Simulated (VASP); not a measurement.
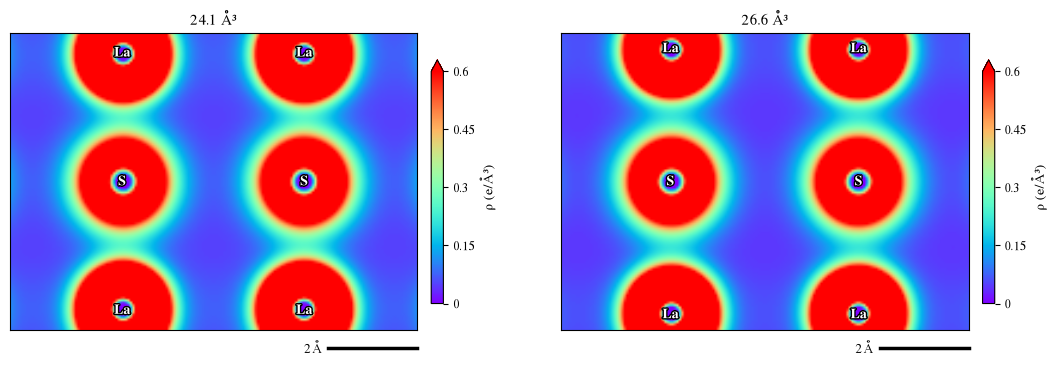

LaS. The valence pseudo-density of cells scaled evenly to different volumes (given per atom above each panel), on the (101̄) plane of each (indices in the axes of the cell below), at one length scale and on one colour scale.

The calculation used Kohn-Sham DFT of a periodic cell, PBE, VASP PAW PBE potentials, recommended in VASP.

The density is the valence pseudo-density of a PAW calculation; it isn't the true density close to the nuclei.

The largest cell:

```yaml
crystal:
  lattice:
    - [0.00000, 2.98441, 2.98441]
    - [2.98441, 0.00000, 2.98441]
    - [2.98441, 2.98441, 0.00000]
  atoms:
    - { symbol: La, position: [0.00000, 0.00000, 0.00000] }
    - { symbol: S, position: [0.50000, 0.50000, 0.50000] }
```

| volume (Å³/atom) | La–S contact in the plane (Å) | ρ at its midpoint (e/Å³) | pressure (GPa) | 
| --- | --- | --- | --- |
| 24.07 | 2.887 | 0.258 | 4.9 | 
| 26.08 | 2.966 | ? | ? | 
| 26.58 | 2.984 | 0.216 | −3.3 | 

Estimate the missing row, and compare with the calculation.

Over the known rows ln ρ falls by 1.83 per Å of La–S distance (the line through the two), which gives 0.223 e/Å³ at 2.966 Å; the calculation gives 0.224 e/Å³. For the pressure, a straight line in volume between the neighbouring rows gives −1.7 GPa; the calculation gives −2.0, lower because pressure rises ever faster on compression.

Timing: 3 timed runs behind this (PBE single point; inputs of 2 atoms) needed 12 to 26 s of wall time each, on one MPI rank of Intel Xeon 6975P-C (Granite Rapids). Launch command: `mpirun -np 1 vasp_std > vasp.out`. The hosts were shared, so the times are rough.
